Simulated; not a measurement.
Zn16S16F (cell charge −1, with a compensating background) (cell with a defect)

Input

```
crystal:
  lattice:
    - [5.4423087469, 5.4423087469, 5.4423087469]
    - [-5.4423087469, -5.4423087469, 5.4423087469]
    - [5.4423087469, -5.4423087469, -5.4423087469]
  atoms:
    - { symbol: Zn, position: [0.2568448316, 0.2618214052, 0.5095696347] }
    - { symbol: Zn, position: [0.4928836899, 0.0019696193, 0.4958068923] }
    - { symbol: Zn, position: [0.2392758061, 0.496891379, 0.2439195644] }
    - { symbol: Zn, position: [0.4924246875, 0.2555444793, 0.2564073622] }
    - { symbol: Zn, position: [0.7871034513, 0.0468074398, 0.2756467621] }
    - { symbol: Zn, position: [0.7443367143, 0.7505752695, 0.495822602] }
    - { symbol: Zn, position: [0.0040638718, 0.5143421982, 0.5094675612] }
    - { symbol: Zn, position: [0.2480992082, 0.0037883832, 0.7551857312] }
    - { symbol: Zn, position: [0.2328183243, 0.75384857, 0.0066195003] }
    - { symbol: Zn, position: [0.4948367234, 0.4888049932, 0.0023514455] }
    - { symbol: Zn, position: [0.7386194626, 0.2438306652, -0.000666946] }
    - { symbol: Zn, position: [-0.0120951586, -0.0005557146, 0.0011412143] }
    - { symbol: Zn, position: [-0.0048143027, 0.7512889885, 0.2533819259] }
    - { symbol: Zn, position: [0.5018300964, 0.7580731934, 0.7454708099] }
    - { symbol: Zn, position: [0.7445162831, 0.5040389464, 0.7520232988] }
    - { symbol: Zn, position: [-0.0112154496, 0.2463340807, 0.7459737748] }
    - { symbol: S, position: [0.240561773, 0.2479734121, 0.7487511254] }
    - { symbol: S, position: [0.4929950668, 0.0047813664, 0.7465725052] }
    - { symbol: S, position: [0.243781088, 0.5014411945, 0.4949118174] }
    - { symbol: S, position: [0.4997052002, 0.2547808097, 0.503651787] }
    - { symbol: S, position: [0.740616466, -0.0017153149, 0.4885292995] }
    - { symbol: S, position: [0.7461374876, 0.7493822232, 0.7436544936] }
    - { symbol: S, position: [-0.0096276981, 0.4981463567, 0.7487498206] }
    - { symbol: S, position: [0.2449783123, -0.0001043043, -0.0033717938] }
    - { symbol: S, position: [0.2426366921, 0.7497867417, 0.25114592] }
    - { symbol: S, position: [0.4921624889, 0.5003201596, 0.2511120865] }
    - { symbol: S, position: [0.7514126675, 0.2759538677, 0.2657345509] }
    - { symbol: S, position: [0.017804452, 0.0093870493, 0.2633688168] }
    - { symbol: S, position: [-0.0029040798, 0.7572511073, 0.5036084471] }
    - { symbol: S, position: [0.4260303555, 0.6863556059, -0.0547602005] }
    - { symbol: S, position: [0.7458137231, 0.5023208753, 0.0017703457] }
    - { symbol: S, position: [-0.0095319541, 0.2481589634, -0.0043189918] }
    - { symbol: F, position: [0.6900105321, -0.0560581548, 0.0237458222] }
  host:
    lattice:
      - [0.0, 2.7211543734, 2.7211543734]
      - [2.7211543734, 0.0, 2.7211543734]
      - [2.7211543734, 2.7211543734, 0.0]
    atoms:
      - { symbol: Zn, position: [0.0, 0.0, 0.0] }
      - { symbol: S, position: [0.25, 0.25, 0.25] }
total_charge: -1
basis:
  ecutwfc: 420
  xc_grid: 2
kpoints:
  mp_grid: { grid: [2, 2, 2], shift: [0.5, 0.5, 0.5] }
hamiltonian:
  xc: pbe
scf:
  occupations: { method: gaussian, width: 0.01 }
output:
  forces: true
  stress: false
  eigenvalues: true
  charged_corrections:
    defect_position: [0.5, 0.0, 0.0]
    epsilon: [[9.3732, 0.0, 0.0], [0.0, 9.3732, 0.0], [0.0, 0.0, 9.3732]]
  write_density: true
  write_potential: true
  elf: true
  volumetric_format: npy
relax:
  adjacent_minimum: "off"
  f_tol: 0.025
  max_steps: 45
```

Command:

```sh
dft run input.yaml --threads 4 --pin off --max-ram 10240MiB --backend cpu --events-out ev --progress --plain --runs-dir out
```

The fields are those of the run's last geometry, not of the input's.

The calculation used DFT PBE, scalar-relativistic, plane waves, PAW.

What can the converged valence pseudo-density and electron localisation function tell about the bonding?

Answer. Zn–F (2.21 Å): ρ is about 0.3 e/Å³ halfway; the ELF peaks at about 0.80 in the valence shell of F, 0.6 Å from its nucleus, and drops to about 0.10 between the two atoms (no shared electron pair shows on this line).
Zn–S (2.33 Å): ρ is about 0.53 e/Å³ halfway; the ELF peaks at about 0.90 in the valence shell of S, 0.8 Å from its nucleus, and is about 0.55 at the midpoint.
Zn–S (2.39 Å): ρ is about 0.47 e/Å³ halfway; the ELF peaks at about 0.90 in the valence shell of S, 0.8 Å from its nucleus, and is about 0.55 at the midpoint.
Zn–S (2.46 Å): ρ is about 0.41 e/Å³ halfway; the ELF peaks at about 0.90 in the valence shell of S, 0.8 Å from its nucleus, and is about 0.50 at the midpoint.

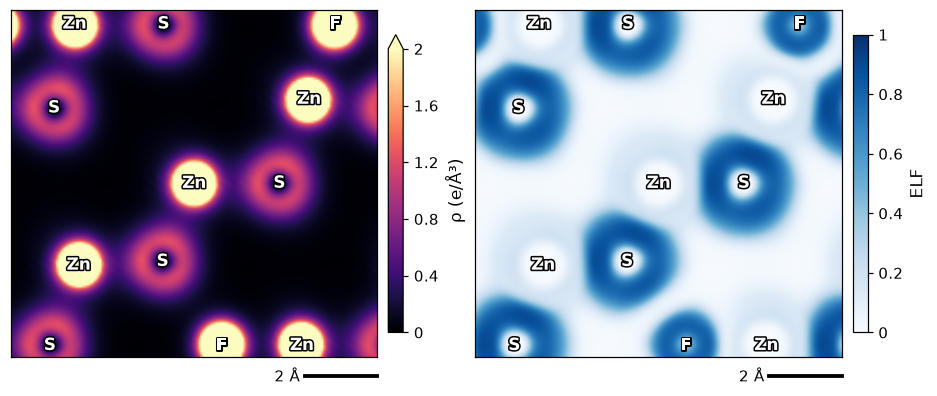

Computed valence pseudo-density and electron localisation function on the (101̄) plane of the calculation cell, in this order. 

Core electrons are frozen (PAW), and the valence fields are smoothed inside the atomic spheres.

Run time: the PBE relaxation behind this (33 atoms in its input) took 3 min on 4 threads of Arm Neoverse V1, with a peak memory of 2.3 GiB. The machine was shared, and the program was a development build.
